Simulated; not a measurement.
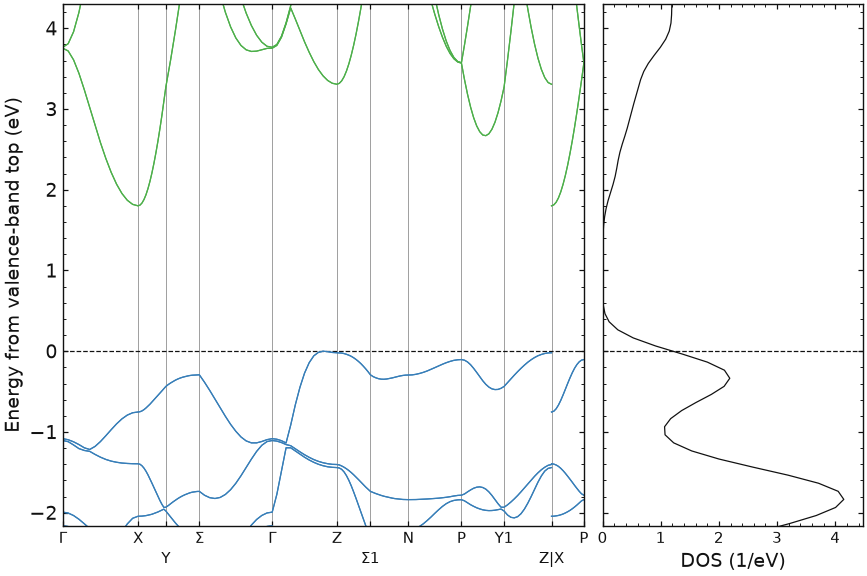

Band structure and density of states. Energies are counted from the top of the valence band. The DOS curve is built from the levels of the k mesh with Gaussians 0.55 eV wide, which also blur the band edges; ripples of that width can come from the mesh.

Which system does the plot belong to?
A. fluorite-type LuH₂, space group Fm-3m (No. 225), 3 atoms in the primitive cell (cubic a = 5.033 Å); r2SCAN+SOC
B. hexagonal-diamond (lonsdaleite-type) Si, space group P6_3/mmc, 4 atoms in the cell (a = 3.831 Å, c = 6.333 Å (hexagonal axes)); RPBE
C. SrC₂, space group I4/mmm, 3 atoms in the primitive cell (a = 4.114 Å, c = 6.766 Å (tetragonal axes)); PBEsol+SOC

C. A semiconductor. The gap along this path is 1.80 eV and indirect, from the valence-band top between Γ and Z to the conduction-band bottom at X; the smallest direct gap is 2.55 eV, at X. At Z the top valence band lies only 0.02 eV lower. The direct gaps are 3.33 eV at Z, 4.84 eV at Γ and 3.67 eV at P. A body-centred tetragonal lattice: the path Γ–X–Y–Σ–Γ–Z–Σ1–N–P–Y1–Z|X–P runs through the special points of its Brillouin zone.

Computed with an electronic-structure code: PBEsol, built-in PAW, spin-orbit coupling, no magnetisation, 9×9×9 k mesh, 420 eV cutoff, Fermi-Dirac smearing of 0.05 eV.

Forces of over 1 eV/Å show positions far from the minimum, so gaps and moduli don't describe the material at rest. The PAW data sets were made with another functional. LDA, GGA and most meta-GGA functionals understate gaps. The cell is at 5 GPa in this functional. In reduced coordinates of the cell that was run, X is (0, 0, 0.5), Y is (−0.185, 0.185, 0.5), Σ is (−0.342, 0.342, 0.342), Z is (0.5, 0.5, −0.5), Σ1 is (0.342, 0.658, −0.342), N is (0, 0.5, 0), P is (0.25, 0.25, 0.25) and Y1 is (0.5, 0.5, −0.185).

Wall time of the runs: RPBE band structure (4 atoms), 6.7 s on one thread of Intel Xeon at 2.3 GHz; r2SCAN band structure with spin-orbit coupling (3 atoms), 8.6 s on 2 threads of AMD EPYC 9R45 (Zen 5); PBEsol band structure with spin-orbit coupling (3 atoms), 17 s on 2 threads of Intel Xeon Platinum 8488C (Sapphire Rapids). Launch command of the longest: `dft run input.yaml --threads 2 --pin off --max-ram 5632MiB --backend cpu --events-out ev --progress --plain --runs-dir out`. Each time covers all that its run computed. The hosts were shared, and the program was a development build.
